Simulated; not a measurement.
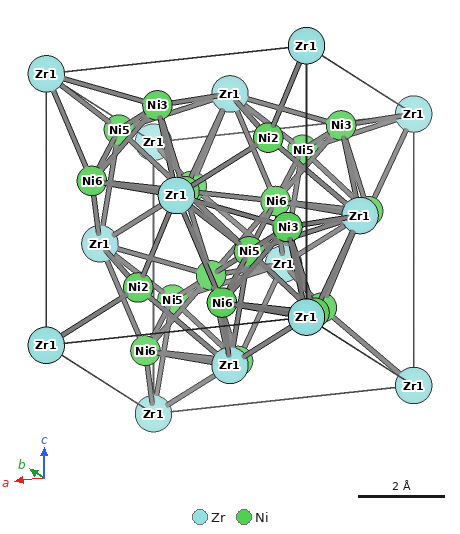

The starting point is crystalline ZrNi5 (set up in F-43m). A ball-and-stick model of the conventional cell (4 times the calculation's cell), seen from a free direction. Lengths and directions refer to the drawn axes.

Computed with an electronic-structure code, DFT PBEsol, scalar-relativistic, plane waves, PAW. (plane-wave cutoff 420 eV; k-point mesh 10 × 10 × 10; occupations gaussian; smearing width 0.1 eV; collinear spin)

Now this is done to it. The volume is changed by −3.0 %. The atoms are relaxed in that cell.

What does the calculation give for the changed structure?

The energy rises by 7.5 meV per atom. The pressure goes from 0.0 to 6.8 GPa. The absolute magnetisation per cell goes from 0.55 to 0.45 μB (net moment 0.46 and 0.38 μB). Both are metals. Cell: a = b = c 6.608 → 6.542 Å (−1.0 %). Volume −3.0 %. No atom moves by more than 0.005 Å relative to the cell. Among the bonded contacts that change: Ni–Zr 2.862 → 2.833 Å, Ni–Zr 2.742 → 2.714 Å, Ni–Ni 2.356 → 2.332 Å, Ni–Ni 2.317 → 2.293 Å. The space group stays F-43m (No. 216).

Run times: of two timed runs behind this (inputs of 6 atoms), the shorter took 2.9 min of wall time and the longer 5 min, on one thread of Arm Neoverse V1. Among them: PBEsol relaxation, 2.9 min. The hosts were shared with other jobs. The program was a development build.
